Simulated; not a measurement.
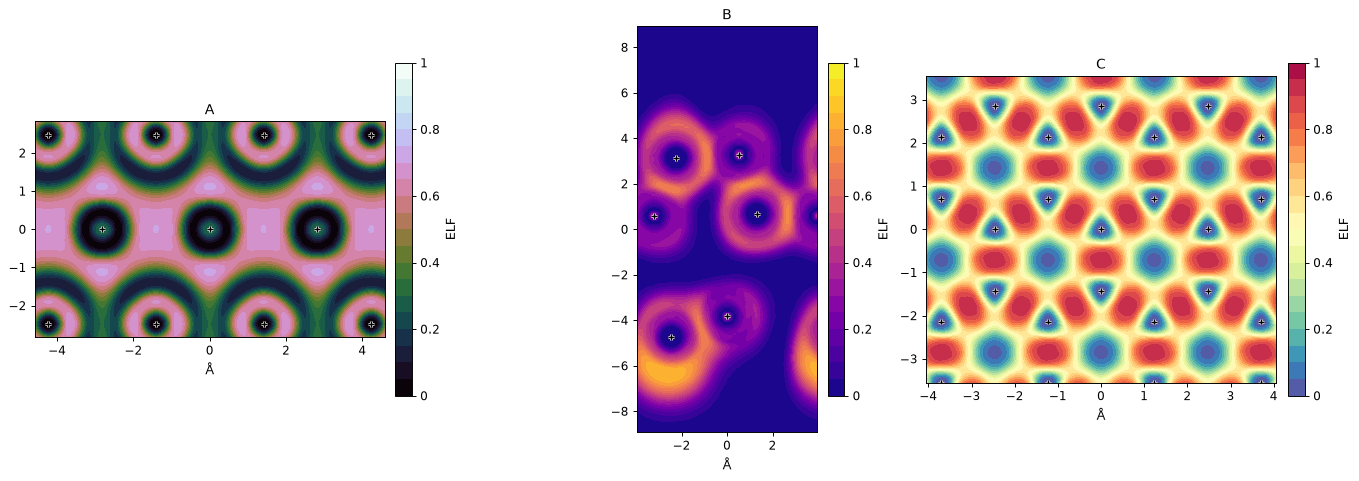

The electron localisation function of 3 systems, each on a plane through atoms (crosses mark nuclei in the plane).

The calculation used an electronic-structure code, DFT PBE, scalar-relativistic, plane waves, PAW.

System 1: C, the (001) plane of the conventional cell. Space group R-3m.

```xyz
24
Lattice="2.4666 0.0000 0.0000 -1.2333 2.1361 0.0000 0.0000 0.0000 52.8487" Properties=species:S:1:pos:R:3 pbc="T T T"
C     0.0000    0.0000   11.0686
C     1.2333    0.7120   28.6847
C     0.0000    1.4241   46.3008
C     1.2333    0.7120    6.5480
C     0.0000    1.4241   24.1640
C     0.0000    0.0000   41.7801
C     0.0000    0.0000    6.5480
C     1.2333    0.7120   24.1640
C     0.0000    1.4241   41.7801
C     1.2333    0.7120   11.0686
C     0.0000    1.4241   28.6847
C     0.0000    0.0000   46.3008
C     0.0000    0.0000    2.1747
C     1.2333    0.7120   19.7908
C     0.0000    1.4241   37.4074
C     1.2333    0.7120   15.4413
C     0.0000    1.4241   33.0579
C     0.0000    0.0000   50.6740
C     0.0000    1.4241    2.1747
C     0.0000    0.0000   19.7908
C     1.2333    0.7120   37.4069
C     0.0000    1.4241   15.4419
C     0.0000    0.0000   33.0579
C     1.2333    0.7120   50.6740
```

System 2: TiAl, the (011̄) plane of the conventional cell. Space group P4/mmm; computed without spin polarisation.

```xyz
2
Lattice="2.8221 0.0000 0.0000 0.0000 2.8221 0.0000 0.0000 0.0000 4.0768" Properties=species:S:1:pos:R:3 pbc="T T T"
Ti    0.0000    0.0000    0.0000
Al    1.4110    1.4110    2.0384
```

System 3: GaSb (slab), the (100) plane of the calculation cell, a cut from vacuum to vacuum. 

```cif
data_structure
_symmetry_space_group_name_H-M 'P 1'
_symmetry_Int_Tables_number 1
_cell_length_a 4.3798
_cell_length_b 7.2162
_cell_length_c 23.8504
_cell_angle_alpha 90.000
_cell_angle_beta 90.000
_cell_angle_gamma 90.000
_cell_volume 753.80
loop_
_atom_site_label
_atom_site_type_symbol
_atom_site_fract_x
_atom_site_fract_y
_atom_site_fract_z
_atom_site_occupancy
Ga1 Ga 0.00000 0.95264 0.33943 1
Sb1 Sb 0.00000 0.61281 0.30194 1
Ga2 Ga 0.50000 0.52650 0.36303 1
Sb2 Sb 0.50000 0.14191 0.36834 1
Ga3 Ga 0.50000 0.00829 0.47548 1
Sb3 Sb 0.50000 0.63315 0.47162 1
Ga4 Ga 0.00000 0.50829 0.52452 1
Sb4 Sb 0.00000 0.13314 0.52838 1
Ga5 Ga 0.00000 0.02650 0.63697 1
Sb5 Sb 0.00000 0.64191 0.63166 1
Ga6 Ga 0.50000 0.45265 0.66057 1
Sb6 Sb 0.50000 0.11281 0.69806 1
```

### Match each panel to its system.

Panel A is system 2, TiAl: the plane holds Ti and Al. Al–Al (2.82 Å): the ELF peaks at about 0.70 between the atoms. Panel B is system 3, GaSb: the plane holds Ga and Sb. Ga–Sb (2.61 Å): the ELF is about 0.65 at the midpoint. Panel C is system 1, C: the plane holds C. C–C (1.42 Å): the ELF peaks at about 0.95 between the atoms.

Wall time of the runs: PBE cell relaxation (2 runs, 2 to 8 atoms), 11 s to 15 min each; PBE relaxation (12 atoms), 21 min. They ran on one thread of AMD EPYC 9R45 (Zen 5) or Arm Neoverse V2. Launch command: `dft run input.yaml --threads 1 --pin off --max-ram 2560MiB --backend cpu --events-out ev --progress --plain --runs-dir out`. The times give a sense of scale, and aren't a controlled comparison. The hosts were shared with other jobs. The program was a development build.
